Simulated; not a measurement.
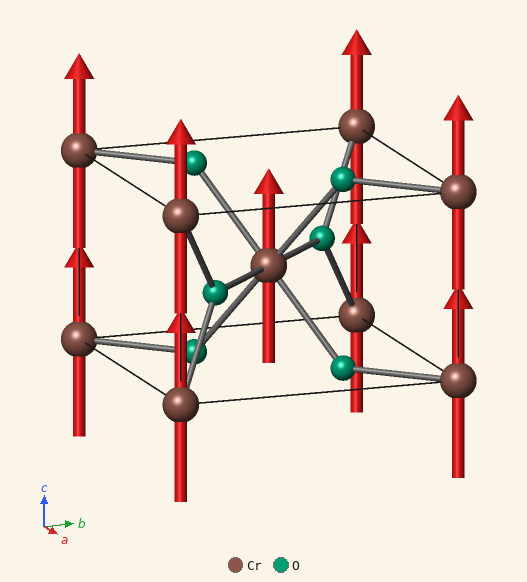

The crystal in a ball-and-stick representation, seen slightly off an axis. One simulation cell is outlined, and atoms on its boundary appear in each equivalent place. Arrows are the site magnetic moments above 0.25 μB (those induced on non-metal atoms are left out); longer means larger, and red and blue are up and down (without spin-orbit coupling the axis itself is arbitrary).

This is the state reached for CrO2. Run with DFT PBE, scalar-relativistic, plane waves, PAW and these settings: a cutoff energy of 420 eV, the zone sampled with 8×8×12 points, Gaussian smearing of 0.1 eV, collinear spins.

**Classify the order and state the moments.**

Ferromagnetic (within this cell). Site moments: 2 Cr +1.7 μB. The net spin moment of the whole cell is 4.0 μB, including what lies between the atoms and on sites without an arrow.

The structure was taken from a structure listed in the Materials Project. What is shown is the relaxed result from DFT PBE, scalar-relativistic, plane waves, PAW.

The PBE cell relaxation behind this (6 atoms in its input) took 41 s on one thread of Intel Xeon 6975P-C (Granite Rapids), with a peak memory of 0.61 GiB. The command was `dft run input.yaml --threads 1 --pin off --max-ram 2560MiB --backend cpu --events-out ev --progress --plain --runs-dir out`. The host was shared, and the program was a development build.
